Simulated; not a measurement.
```
Hf O
1.0
     4.21728    0.00000    5.19497
    -5.09568    5.17706    0.00192
    -5.09568   -5.17706    0.00192
Hf O
8 16
Cartesian
  -4.3055 2.3662 3.6817
  -4.3055 -2.8109 3.6817
  2.9879 -0.2224 4.1136
  -2.1078 -0.2224 4.1155
  -1.6686 2.8109 1.5171
  -1.6686 -2.3662 1.5171
  -3.8663 0.2224 1.0833
  -8.9619 0.2224 1.0852
  1.4176 -1.3366 5.0920
  -3.6781 -1.3366 5.0940
  -2.7352 1.2519 2.7033
  -2.7352 -3.9251 2.7033
  -2.2960 1.3366 0.1048
  -7.3917 1.3366 0.1068
  -3.2389 3.9251 2.4955
  -3.2389 -1.2519 2.4955
  -5.0321 1.7464 1.7733
  -5.0321 -3.4306 1.7733
  -5.5985 -0.8421 0.8290
  -0.5028 -0.8421 0.8271
  -0.9420 3.4306 3.4255
  -0.9420 -1.7464 3.4255
  -5.4713 0.8421 4.3717
  -0.3756 0.8421 4.3698
```

Space group P2₁/c; a cell that goes back to a database of computed crystals (as listed there, or changed since), not necessarily the ambient phase.

Theory: DFT PBEsol, scalar-relativistic, plane waves, PAW.

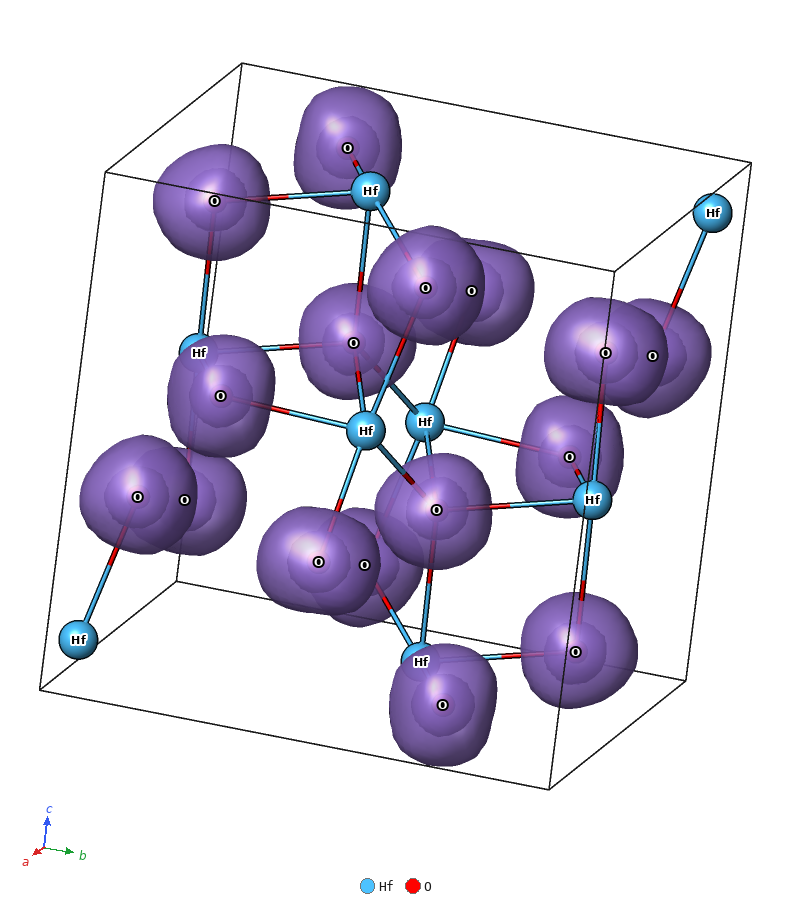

HfO2. Isosurface of the electron localisation function at 0.75 (purple), seen slightly off an axis. Core shells and regions of very low density are left out. Sticks mark near contacts.

In a PAW calculation such maps are meaningful between the atoms, not at the nuclei.

Where are the electrons localised?

Answer. At this value the surface marks out 16 regions wrapped around O (the valence shell of each), counted in one cell of 24 atoms. Any copies at cell faces, edges or corners count once. Profiles from the grid: Hf–O (2.04 Å): the ELF peaks at about 0.85 in the valence shell of O, 0.6 Å from its nucleus, and drops to about 0.20 between the two atoms: no shared electron pair shows on this line. Hf–O (2.13 Å): the ELF peaks at about 0.85 in the valence shell of O, 0.6 Å from its nucleus, and drops to about 0.20 between the two atoms (no localised pair shows between them).

Run time: the PBEsol single point behind this (24 atoms in its input) took 4.7 s of wall time on 8 threads of Arm Neoverse N1, with a peak memory of 0.94 GiB. Launch command: `dft run input.yaml --threads 8 --pin off --max-ram 16384MiB --backend cpu --events-out ev --progress --plain --runs-dir out`. The host was shared, so the time is rough. The program was a development build.
